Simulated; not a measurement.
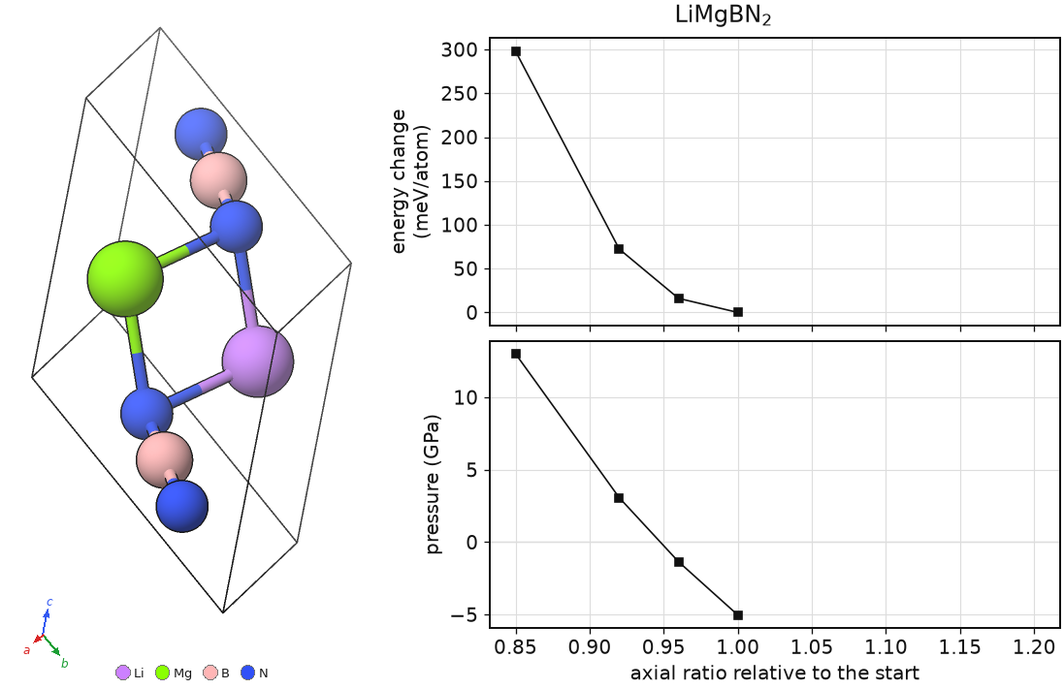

The plot gives the computed energy change and pressure against relative axial ratio for LiMgBN₂, space group I-4m2 (No. 119). The cell is drawn beside the plot.

The given structure:
```xyz
5
Lattice="-1.9097 1.9097 4.4435 1.9097 -1.9097 4.4435 1.9097 1.9097 -4.4435" Properties=species:S:1:pos:R:3 pbc="T T T"
Li    1.9097    0.0000    2.2218
Mg    0.0000    1.9097    2.2218
B     0.0000    0.0000    4.4435
N     0.0000    0.0000    5.7878
N     0.0000    0.0000    3.0992
```

How it was computed, with an electronic-structure code: deformation of a crystal at fixed volume, lengths along the axis scaled against those across it, fractional coordinates fixed, by plane-wave density functional theory with PAW datasets, free energies less that of the undisturbed cell, pressure positive in compression; scalar-relativistic. Level: LDA, no spin polarisation.

wave cutoff 420 eV; k mesh 12×12×12; occupations Gaussian; smearing width 0.05 eV; k shift (0, 0, 0) (mesh steps); start as given; path tetragonal; axis direction (0, 0, 1) (Cartesian unit vector).

The points at relative axial ratio 1.10 and 1.20 are left out of the plot. What values does the calculation give there?

| axial ratio relative to the start | energy change (meV/atom) | pressure (GPa) |
| --- | --- | --- |
| 1.10 | 88 | −11.7 |
| 1.20 | 296 | −15.6 |

Note: reference crystal is not relaxed; the atomic fractions, and in a volume scan the shape, are frozen while scaling, which makes layered, chain and framework solids too stiff.

Run times: 6 of the runs behind this (LDA single point; inputs of 5 atoms) took 17 to 22 s of wall time each (median 20 s), on one thread (processor not recorded). Launch command: `dft run input.yaml --threads 1 --pin off --max-ram 1228MiB --backend cpu --events-out ev --progress --plain --runs-dir out`. The program was a development build.
